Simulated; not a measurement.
# Mo2N: one change and its effect

System: Mo2N (R-3m, 3 atoms in the cell).
Method of the first run: DFT r2SCAN, scalar-relativistic, plane waves, PAW, no spin polarisation.

The structure derives from a Materials Project entry. Text and figures count atoms from 1; the logs count them from 0 in places.

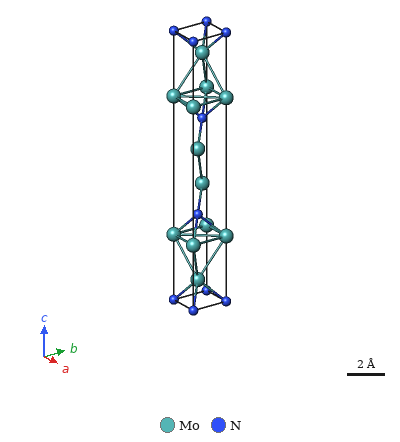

The structure as given in the input (ball-and-stick view of the cell 3 times as large as that of the calculation, set on its symmetry axes, seen slightly off an axis). An atom can appear more than once, as a periodic image. Near neighbours in the periodic cell (some may lie outside the picture): Mo has 9 Mo at 2.83 to 2.88 Å and 3 N at 2.15 Å; N has 6 Mo at 2.15 Å.

**The input, the first run**
```yaml
crystal:
  lattice:
    - [1.4407811828, 0.8318354038, 5.0020960731]
    - [-1.4407811828, 0.8318354038, 5.0020960731]
    - [0.0, -1.6636708075, 5.0020960731]
  atoms:
    - { symbol: Mo, position: [0.24289148, 0.24289148, 0.24289148] }
    - { symbol: Mo, position: [0.75710852, 0.75710852, 0.75710852] }
    - { symbol: "N", position: [0.0, 0.0, 0.0] }
basis:
  ecutwfc: 500
kpoints:
  mp_grid: { grid: [18, 18, 18] }
hamiltonian:
  xc: r2scan
scf:
  occupations: { method: gaussian, width: 0.1 }
output:
  forces: true
  stress: true
  eigenvalues: true
relax:
  adjacent_minimum: "off"
  f_tol: 0.01
  max_steps: 60
  cell: { stress_tol: 0.05 }
```

Command:
```bash
dft run input.yaml --threads 1 --pin off --max-ram 2560MiB --backend cpu --events-out ev --progress --plain --runs-dir out
```

Hardware: 1 thread of Intel Xeon @ 2.50GHz (Skylake/Cascade Lake), 189 GiB of memory available, shared host.

**Output, shortened to warnings, some set-up lines, iterations and results (the first run)**
```
Basis set: ecut = 500 eV, 895 PW (Γ), FFT grids on a1−a3, a2−a3, a3, exchange–correlation on 96×96×160 points (64 copies of the dense FFT grid, shifted against one another)
Symmetry: 12 space group operations
k-points: 580 of 5832
Initial density: superposition of atomic densities (neutral atoms: chi_scale 0, normalization atom), corrected by the library's trained network
[...]
SCF iter   1: F=—  HF=-10320.850110 eV  |F-HF|=—  |Δ(HF+E_count)|=         —  Δρ=1.39e-2  dr2=4.74e-2  dr2_τ=1.20e-1  ethr=1.77e-3  ⟨swp⟩=5.3  Hψ=53996  notcnv=0
SCF iter   2: F=—  HF=-10320.917220 eV  |F-HF|=—  |Δ(HF+E_count)|=   6.71e-2  Δρ=8.49e-3  dr2=1.61e-2  dr2_τ=1.29e-3  ethr=1.44e-4  ⟨swp⟩=2.1  Hψ=23554  notcnv=0  defer=111
SCF iter   3: F=—  HF=-10320.921524 eV  |F-HF|=—  |Δ(HF+E_count)|=   4.30e-3  Δρ=3.30e-3  dr2=5.18e-3  dr2_τ=9.12e-4  ethr=4.87e-5  ⟨swp⟩=2.0  Hψ=17035  notcnv=0  defer=111
SCF iter   4: F=—  HF=-10320.921524 eV  |F-HF|=—  |Δ(HF+E_count)|=   3.44e-8  Δρ=8.62e-4  dr2=5.72e-4  dr2_τ=1.68e-5  ethr=1.57e-5  ⟨swp⟩=2.4  Hψ=15919  notcnv=0  defer=111
SCF iter   5: F=—  HF=-10320.921479 eV  |F-HF|=—  |Δ(HF+E_count)|=   4.48e-5  Δρ=2.77e-4  dr2=2.91e-5  dr2_τ=1.68e-6  ethr=1.73e-6  ⟨swp⟩=2.0  Hψ=16035  notcnv=0  defer=111
[... 30 lines ...]
SCF iter   2: F=—  HF=-10320.921882 eV  |F-HF|=—  |Δ(HF+E_count)|=   1.14e-7  Δρ=5.83e-6  dr2=1.55e-9  dr2_τ=1.46e-9  ethr=2.78e-11  ⟨swp⟩=2.3  Hψ=21735  notcnv=0
SCF iter   3: F=—  HF=-10320.921882 eV  |F-HF|=—  |Δ(HF+E_count)|=   1.90e-9  Δρ=1.67e-6  dr2=2.52e-10  dr2_τ=1.75e-10  ethr=4.70e-12  ⟨swp⟩=3.0  Hψ=20821  notcnv=0
SCF iter   4: F=-10320.921882 eV  HF=-10320.921882 eV  |F-HF|=5.46e-12  |Δ(HF+E_count)|=  1.73e-10  Δρ=2.09e-7  dr2=1.25e-11  dr2_τ=1.16e-12  ethr=1.00e-12  ⟨swp⟩=4.4  …
SCF 5 converged in 4 iterations: F = -10320.921882 eV  dr2 = 1.25e-11
relax step   5: F+E_penalty+E_count = -10320.92188230 eV  Δ(F+E_penalty+E_count) = +6.386e-5 eV  max|allowed force component| = 7.014e-4 eV/Å  Δτ_max = 0.0000 Å  P = -0.005 …
basis re-selected at this cell: Δ(F+E_penalty+E_count) = +6.386e-5 eV, ΔP = -0.000 GPa vs the last step (what re-selecting the basis moved, of the pressure what is left beyond the Pulay correction that the steps carried, after the strain that the cell walked since its last selection, with what the …
SCF converged after 4 iterations
Free energy (F): -10320.921882 eV
Harris-Foulkes:  -10320.921882 eV  (|F-HF|=5.46e-12)
Internal energy: -10320.913256 eV  (E = F + TS)
E sigma→0 (E₀):  -10320.917569 eV
Entropy (-TS):   -0.008627 eV (-2.876 meV/atom)
Fermi energy:    20.785601 eV
--- Per-component energies (eV) ---
  E_band       = -102.693050
  E_kinetic    = 1013.487552
  E_local      = -1665.077663  (includes V_loc(G=0)·N_el)
  E_nonlocal   = 329.218955
  E_hartree    = 543.328057
  E_xc         = -417.367077
  E_vxc        = -597.516789  (∫ρ·V_xc dr)
  E_paw        = -6562.869672  (= ΣΔE_a)
  E_vpaw       = -307.921461  (= ΣTr[D̂ρ^β])
  E_aug_tail   = 0.000021  (compensation charges beyond the density's cutoff)
  E_vtau       = 38.460187  (kinetic-family band-sum trace: ∫τ·v_τ [+ j·A + Jᵃ·Aᵃ] dr)
  E_ewald      = -3561.161457
  E_core_change = -0.471972  (= ΣΔE_core)
  E_smearing   = -0.008627  (= −TS)
  E_closure    = 0.000000  (closes the sum)
  Σ components = -10320.921882   (vs F -10320.921882, Δ=0.00e0)
--- Forces (eV/Å), atoms counted from 1 ---
  atom   1  Mo     0.00000000     0.00000000     0.00070136
  atom   2  Mo    -0.00000000    -0.00000000    -0.00070136
  atom   3  N      0.00000000     0.00000000    -0.00000000
  max |Σ_I F_I| component: 2.31e-18 eV/Å
--- Stress (GPa, compression-positive) ---
       -0.006574       0.000000      -0.000000
        0.000000      -0.006574       0.000000
       -0.000000       0.000000      -0.000914
  P = ⅓ Tr σ = -0.0047 GPa (-0.047 kbar)
--- Relaxed structure (4 steps of the walk, 3 accepted, 1 SCFs on fresh bases) ---
  F+E_penalty+E_count = -10320.92188230 eV   max|allowed force component| = 7.014e-4 eV/Å   (the final SCF, on the basis selected at the relaxed cell)
  cell:  # Å, volume = 35.8642 Å³
    - [1.4402851959105478, 0.8315490455854165, 4.990834002395723]
    - [-1.4402851959105478, 0.8315490455854165, 4.990834002395723]
    - [-2.426619340145644e-35, -1.6630980911209454, 4.990834002404035]
  atoms:
[...]
```

The input of the second run differs as follows (lines with − go, lines with + come):
```diff
+  dispersion: d3bjatm
```

How does the second run compare with the first run?

The total energies belong to different models, so their difference says nothing on which is more stable or more accurate. The volume per atom goes from 11.95 to 11.88 Å³. The SCF takes 32 iterations over all geometry steps against 30.

**Output, shortened to warnings, some set-up lines, iterations and results (the second run)**
```
Basis set: ecut = 500 eV, 895 PW (Γ), FFT grids on a1−a3, a2−a3, a3, exchange–correlation on 96×96×160 points (64 copies of the dense FFT grid, shifted against one another)
Symmetry: 12 space group operations
k-points: 580 of 5832
Initial density: superposition of atomic densities (neutral atoms: chi_scale 0, normalization atom), corrected by the library's trained network
[...]
SCF iter   1: F=—  HF=-10321.462951 eV  |F-HF|=—  |Δ(HF+E_count)|=         —  Δρ=1.39e-2  dr2=4.74e-2  dr2_τ=1.20e-1  ethr=1.77e-3  ⟨swp⟩=5.3  Hψ=53996  notcnv=0
SCF iter   2: F=—  HF=-10321.530060 eV  |F-HF|=—  |Δ(HF+E_count)|=   6.71e-2  Δρ=8.49e-3  dr2=1.61e-2  dr2_τ=1.29e-3  ethr=1.44e-4  ⟨swp⟩=2.1  Hψ=23554  notcnv=0  defer=111
SCF iter   3: F=—  HF=-10321.534364 eV  |F-HF|=—  |Δ(HF+E_count)|=   4.30e-3  Δρ=3.30e-3  dr2=5.18e-3  dr2_τ=9.12e-4  ethr=4.87e-5  ⟨swp⟩=2.0  Hψ=17035  notcnv=0  defer=111
SCF iter   4: F=—  HF=-10321.534364 eV  |F-HF|=—  |Δ(HF+E_count)|=   3.44e-8  Δρ=8.62e-4  dr2=5.72e-4  dr2_τ=1.68e-5  ethr=1.57e-5  ⟨swp⟩=2.4  Hψ=15919  notcnv=0  defer=111
SCF iter   5: F=—  HF=-10321.534319 eV  |F-HF|=—  |Δ(HF+E_count)|=   4.48e-5  Δρ=2.77e-4  dr2=2.91e-5  dr2_τ=1.68e-6  ethr=1.73e-6  ⟨swp⟩=2.0  Hψ=16035  notcnv=0  defer=111
[... 32 lines ...]
SCF iter   3: F=—  HF=-10321.537491 eV  |F-HF|=—  |Δ(HF+E_count)|=   1.25e-8  Δρ=5.10e-6  dr2=4.04e-9  dr2_τ=1.24e-9  ethr=6.44e-11  ⟨swp⟩=2.3  Hψ=17644  notcnv=0
SCF iter   4: F=—  HF=-10321.537491 eV  |F-HF|=—  |Δ(HF+E_count)|=   1.33e-9  Δρ=8.47e-7  dr2=3.23e-10  dr2_τ=1.92e-11  ethr=1.22e-11  ⟨swp⟩=2.3  Hψ=17604  notcnv=0
SCF iter   5: F=-10321.537491 eV  HF=-10321.537491 eV  |F-HF|=7.28e-12  |Δ(HF+E_count)|=  5.46e-12  Δρ=9.81e-8  dr2=5.89e-12  dr2_τ=1.59e-12  ethr=1.00e-12  ⟨swp⟩=4.0  …
SCF 5 converged in 5 iterations: F = -10321.537491 eV  dr2 = 5.89e-12
relax step   5: F+E_penalty+E_count = -10321.53749138 eV  Δ(F+E_penalty+E_count) = +1.945e-4 eV  max|allowed force component| = 2.029e-3 eV/Å  Δτ_max = 0.0000 Å  P = -0.005 …
basis re-selected at this cell: Δ(F+E_penalty+E_count) = +1.945e-4 eV, ΔP = -0.002 GPa vs the last step (what re-selecting the basis moved, of the pressure what is left beyond the Pulay correction that the steps carried, after the strain that the cell walked since its last selection, with what the …
SCF converged after 5 iterations
Free energy (F): -10321.537491 eV
Harris-Foulkes:  -10321.537491 eV  (|F-HF|=7.28e-12)
Internal energy: -10321.528921 eV  (E = F + TS)
E sigma→0 (E₀):  -10321.533206 eV
Entropy (-TS):   -0.008570 eV (-2.857 meV/atom)
Fermi energy:    20.934447 eV
--- Per-component energies (eV) ---
  E_band       = -98.045816
  E_kinetic    = 1014.268870
  E_local      = -1655.047122  (includes V_loc(G=0)·N_el)
  E_nonlocal   = 329.310108
  E_hartree    = 540.429841
  E_xc         = -417.611928
  E_vxc        = -597.881299  (∫ρ·V_xc dr)
  E_paw        = -6562.953360  (= ΣΔE_a)
  E_vpaw       = -308.035654  (= ΣTr[D̂ρ^β])
  E_aug_tail   = 0.000020  (compensation charges beyond the density's cutoff)
  E_vtau       = 38.479557  (kinetic-family band-sum trace: ∫τ·v_τ [+ j·A + Jᵃ·Aᵃ] dr)
  E_ewald      = -3568.836357
  E_disp       = -0.617022  (pairwise vdW)
  E_core_change = -0.471972  (= ΣΔE_core)
  E_smearing   = -0.008570  (= −TS)
  E_closure    = 0.000000  (closes the sum)
  Σ components = -10321.537491   (vs F -10321.537491, Δ=0.00e0)
--- Forces (eV/Å), atoms counted from 1 ---
  atom   1  Mo     0.00000000     0.00000000     0.00202877
  atom   2  Mo     0.00000000    -0.00000000    -0.00202877
  atom   3  N     -0.00000000     0.00000000     0.00000000
  max |Σ_I F_I| component: 1.16e-18 eV/Å
--- Stress (GPa, compression-positive) ---
       -0.010617       0.000000       0.000000
        0.000000      -0.010617       0.000000
        0.000000       0.000000       0.005527
  P = ⅓ Tr σ = -0.0052 GPa (-0.052 kbar)
--- Relaxed structure (4 steps of the walk, 3 accepted, 1 SCFs on fresh bases) ---
  F+E_penalty+E_count = -10321.53749138 eV   max|allowed force component| = 2.029e-3 eV/Å   (the final SCF, on the basis selected at the relaxed cell)
  cell:  # Å, volume = 35.6411 Å³
    - [1.4372410598412524, 0.8297915128063256, 4.980819577026646]
    - [-1.4372410598412524, 0.8297915128063256, 4.980819577026646]
    - [6.8748825790715664e-34, -1.6595830255628636, 4.980819577034942]
  atoms:
[...]
```

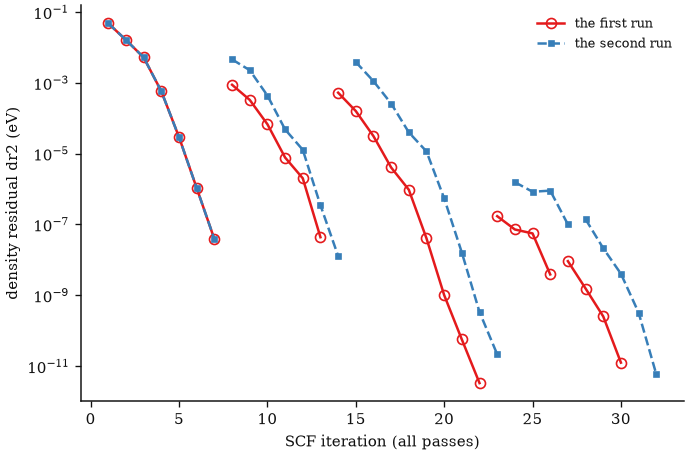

Convergence of the two runs: density residual dr2 against the SCF iteration. A break in a curve parts two SCF passes. The first run takes 30 iterations in all, and the second run takes 32.

**The two runs side by side**

```tsv
quantity	the first run	the second run
outcome	converged	converged
free energy per atom (eV)	−3440.3073	−3440.5125
energy per atom, smearing taken to zero (eV)	−3440.3059	−3440.5111
gap on the mesh (eV)	0.00	0.00
pressure (GPa)	0.00	−0.01
volume per atom (Å³)	11.95	11.88
largest force (eV/Å)	0.001	0.002
SCF iterations	30	32
irreducible k-points	580	580
wall time (shared host)	9.1 min	9.2 min
```

For both runs: The cell holds an odd number of electrons but the run has no spin polarisation.
